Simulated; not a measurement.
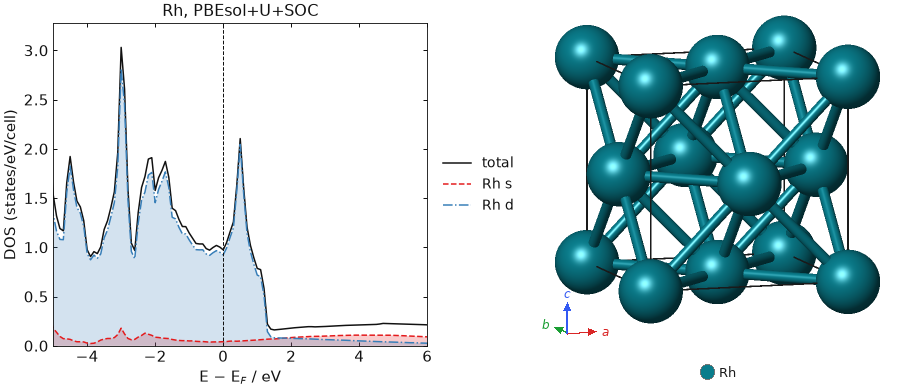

Density of states, beside the structure. Energies are counted from the Fermi level. The partial curves are projected on Löwdin-orthogonalised atomic shells.

Calculation on fcc Rh, space group Fm-3m (No. 225), 1 atom in the primitive cell; cubic a = 3.796 Å.

Level of theory: PBEsol with D3(BJ)-ATM dispersion, Rh d U = 5 eV, built-in PAW, spin-orbit coupling, no magnetisation, 12×12×12 k mesh in the self-consistent step, 420 eV cutoff, tetrahedron occupations.

Metal or insulator, and how many states lie at the Fermi level?

Answer. It is a metal. The density of states at the Fermi level is about 1 per eV and cell (mean within 0.25 eV).

Where is the tallest peak in the window, and which states make it?

Answer. The tallest peak in the window is at −3.0 eV; by projected weight it is Rh d almost alone.

The density of states comes from the program's own step for it, whose mesh and broadening can differ from those of the self-consistent step. The PAW data sets were made with another functional. The cell is at −8 GPa in this functional.

Run time: the run behind this took 8.4 s of wall time on 2 threads of Arm Neoverse V2, with a peak memory of 0.36 GiB. Launch command: `dft run input.yaml --threads 2 --pin off --max-ram 5120MiB --backend cpu --events-out ev --progress --plain --runs-dir out`. The host was shared, so the time is rough. The program was a development build.
